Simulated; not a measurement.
The input:

```
crystal:
  lattice:
    - [4.0855365675, 0.0, 0.0]
    - [0.0, 4.0855365675, 0.0]
    - [0.0, 0.0, 4.0855365675]
  atoms:
    - { symbol: Sc, position: [0.0, 0.0, 0.0] }
    - { symbol: Al, position: [0.5, 0.0, 0.5] }
    - { symbol: Al, position: [0.0, 0.5, 0.5] }
    - { symbol: Al, position: [0.5, 0.5, 0.0] }
basis:
  ecutwfc: 500
kpoints:
  mp_grid: { grid: [10, 10, 10] }
  band_path:
    path:
      - [[0.0, 0.0, 0.0], [0.0, 0.5, 0.0], [0.5, 0.5, 0.0], [0.0, 0.0, 0.0], [0.5, 0.5, 0.5], [0.0, 0.5, 0.0]]
      - [[0.5, 0.5, 0.5], [0.5, 0.5, 0.0]]
    npoints: 14
hamiltonian:
  xc: r2scan
scf:
  occupations: { method: gaussian, width: 0.1 }
  n_extra_bands: 10
output:
  forces: true
  stress: true
  eigenvalues: true
  populations: true
  dos: { projected: true, de: 0.02, nscf_kmesh: { grid: [15, 15, 15] } }
  bader: true
  write_density: true
  write_potential: true
  elf: true
  volumetric_format: npy
```

Command:
```bash
dft run input.yaml --threads 1 --pin off --max-ram 2560MiB --backend cpu --events-out ev --progress --plain --runs-dir out
```

What will the band structure and density of states look like? The path is Γ–X–M–Γ–R–X|R–M.

A metal: 2 bands cross the Fermi level along this path. Bands cross the Fermi level on every line of the path. At M the nearest levels lie 0.58 eV below and 1.19 eV above the Fermi level. The density of states at the Fermi level is about 1.2 per eV and cell (mean within 0.25 eV), or 0.31 per atom.

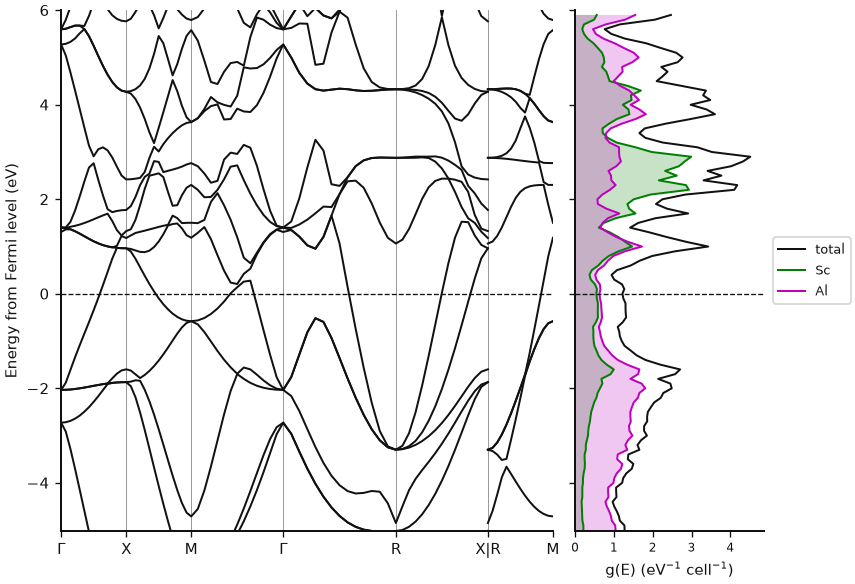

Band structure and density of states. Energies are counted from the Fermi level. The partial curves are projected on Löwdin-orthogonalised atomic shells.

A run of the r2SCAN single point behind this (4 atoms in its input) took 41 s (wall time) on one thread of Intel Xeon Platinum 8375C (Ice Lake). The host was shared with other jobs. The program was a development build.
